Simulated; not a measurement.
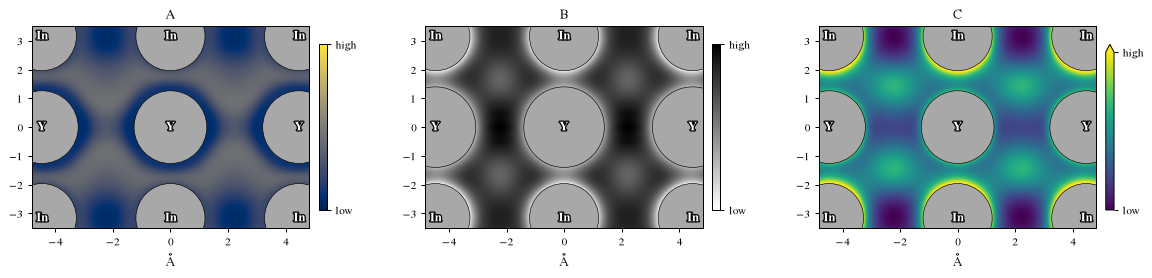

YIn₃: 3 fields on the (101) plane of the conventional cell, with unlabelled colour scales. Grey discs cover the atomic cores.

Space group Pm-3m; changed on purpose from its base cell (volume × 0.91); computed pressure about 7 GPa in this cell.

Theory: DFT r2SCAN, scalar-relativistic, plane waves, PAW.

The panels show electron localisation function, electrostatic potential energy of an electron and valence pseudo-density in some order. Assign them.

Panel A: electron localisation function. Panel B: electrostatic potential energy of an electron (low next to the atoms, rising into the space between them). Panel C: valence pseudo-density. From the grid: Y–In (3.16 Å): ρ at the midpoint is about 0.16 e/Å³; the ELF is about 0.25 at the midpoint and 0.10 at its lowest between the atoms (no localised pair shows between them).

The r2SCAN single point behind this (4 atoms in its input) took 25 s (wall time) on one thread of Arm Neoverse V2, with a peak memory of 0.64 GiB. The host was shared, so the time is rough. The program was a development build.
